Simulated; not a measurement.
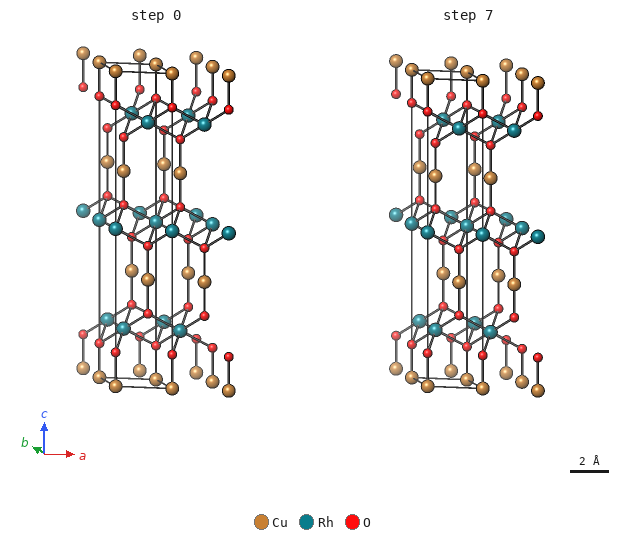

The structure of crystalline CuRhO₂ (built on the database structure type) before (left) and after (right) a relaxation, at one scale.

A ball-and-stick model of the conventional cell (3 times the calculation's cell), repeated 2 × 2 × 1 with one cell outlined, seen slightly off an axis. Lengths and directions refer to the drawn axes.

Method: DFT, LDA, plane waves, PAW. Set-up: plane-wave cutoff 420 eV; k-point mesh 8 × 8 × 8; occupations fermi dirac; smearing width 0.02 eV; no spin polarisation; cell and atoms relaxed; force threshold 0.005 eV/Å.

Question: What changed between the two?

Answer: The largest moves relative to the cell, 0.006 Å, are those of O atoms. Rh and Cu stay in place. The drawn cell changes as follows: a = b 3.122 → 3.044 Å (−2.5 %), c 17.115 → 16.718 Å (−2.3 %); the volume changes by −7.2 %. Near-neighbour distances that change, for instance: Cu–O 1.846 → 1.797 Å, O–Rh 2.065 → 2.016 Å. The space group stays R-3m (No. 166). The energy falls by 39.4 meV per atom in 5 accepted moves (7 points after the start). Largest force component: 0.12 eV/Å at the start, 0.00026 eV/Å at the end. Pressure: −13.73 GPa at the start and −0.01 GPa at the end. The SCF was repeated twice at an unchanged geometry on a basis and grid sized afresh for the cell, which shifted the energy by 3.0 meV per atom at most.

The LDA relaxation behind this (4 atoms in its input) took 14 s of wall time on 2 threads of Arm Neoverse V2, with a peak memory of 0.39 GiB. The command was `dft run input.yaml --threads 2 --pin off --max-ram 2211MiB --backend cpu --events-out ev --progress --plain --runs-dir out`. The host was shared, and the program was a development build.
